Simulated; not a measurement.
Rb₂O

The calculation's input:

```
crystal:
  lattice:
    - [2.3825835518, 1.375585255, 3.9059830621]
    - [-2.3825835518, 1.375585255, 3.9059830621]
    - [0.0, -2.75117051, 3.9059830621]
  atoms:
    - { symbol: Rb, position: [0.2499497612, 0.2499497612, 0.2499497612] }
    - { symbol: Rb, position: [0.7500502388, 0.7500502388, 0.7500502388] }
    - { symbol: O, position: [0.0, 0.0, 0.0] }
kpoints:
  mp_grid: { grid: [4, 4, 4] }
  band_path:
    path:
      - [0.0, 0.0, 0.0]
      - [0.5, 0.5, 0.5]
      - [0.7506490334, 0.2493509666, 0.5]
      - [0.5, -0.2493509666, 0.2493509666]
      - [0.5, 0.0, 0.0]
      - [0.3746754833, -0.3746754833, 0.0]
      - [0.6253245167, 0.0, 0.3746754833]
      - [0.5, 0.0, 0.5]
      - [0.0, 0.5, 0.5]
    npoints: 1
hamiltonian:
  xc: hse06
scf:
  occupations: { method: fixed }
  n_extra_bands: 8
magnetization:
  noncollinear: true
  spin_orbit: true
output:
  eigenvalues: true
  write_density: true
  write_potential: true
  elf: true
  volumetric_format: npy
```

Run with:

```sh
dft run input.yaml --threads 2 --pin off --max-ram 2211MiB --backend cpu --events-out ev --progress --plain --runs-dir out
```

Below, planes, directions and counts refer to the conventional cell (a = 4.77 Å, b = 4.77 Å, c = 11.72 Å, α = 90.00°, β = 90.00°, γ = 120.00°).

Space group R-3m; a structure from a database of computed crystals, not necessarily the ambient phase; started from the database structure prototype, which need not be the ambient phase.

All numbers below come from DFT, HSE06 with spin-orbit coupling, plane waves, PAW.

Core electrons are frozen (PAW), and the valence fields are smoothed inside the atomic spheres.

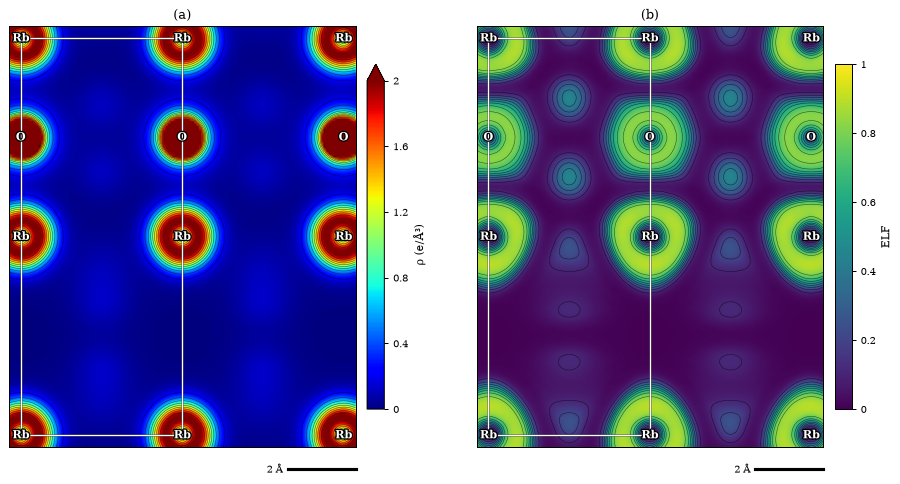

Figure 1. (a) valence pseudo-density; (b) electron localisation function on the (010) plane of the conventional cell.

**What does the map show?**

The section cuts through Rb and O sites.
Rb–O (2.93 Å): the density is about 0.12 e/Å³ at the midpoint; the ELF is about 0.05 at the midpoint; a largely ionic contact.
Between the atoms the lowest density in this plane is 0.003 e/Å³.
The features right at Rb lie inside the PAW spheres, where the map follows smoothed inner orbitals and isn't to be read closely.

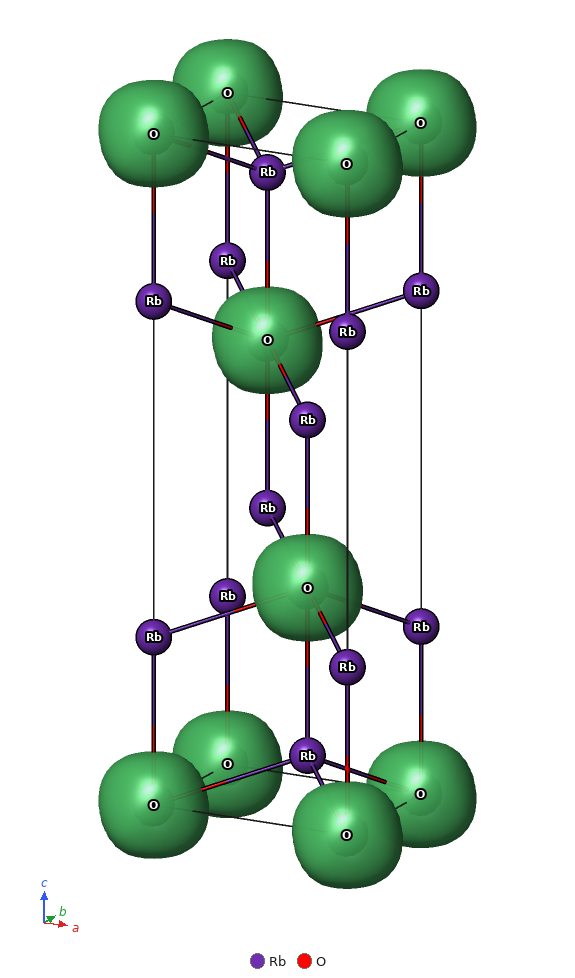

Figure 2. Isosurface of the electron localisation function at 0.7 (green), seen slightly off an axis. Core shells and regions of very low density are left out. Sticks mark near contacts.

**What do the ELF domains correspond to?**

At this value the surface marks out three regions wrapped around O (the valence shell of each), counted in one cell of 9 atoms. Any copies at cell faces, edges or corners count once. Profiles from the grid: Rb–O (2.92 Å): the ELF is about 0.05 at the midpoint; a closed-shell, largely ionic contact.

**Does the calculation give a band gap?**

It is gapped, with a Kohn–Sham gap of 2.7 eV on the k-point mesh, an upper bound to the gap of this method.

The run behind this (3 atoms in its input) took 3.9 min of wall time on 2 threads of Arm Neoverse N1, with a peak memory of 1.8 GiB. The host was shared, so the time is rough. The program was a development build.
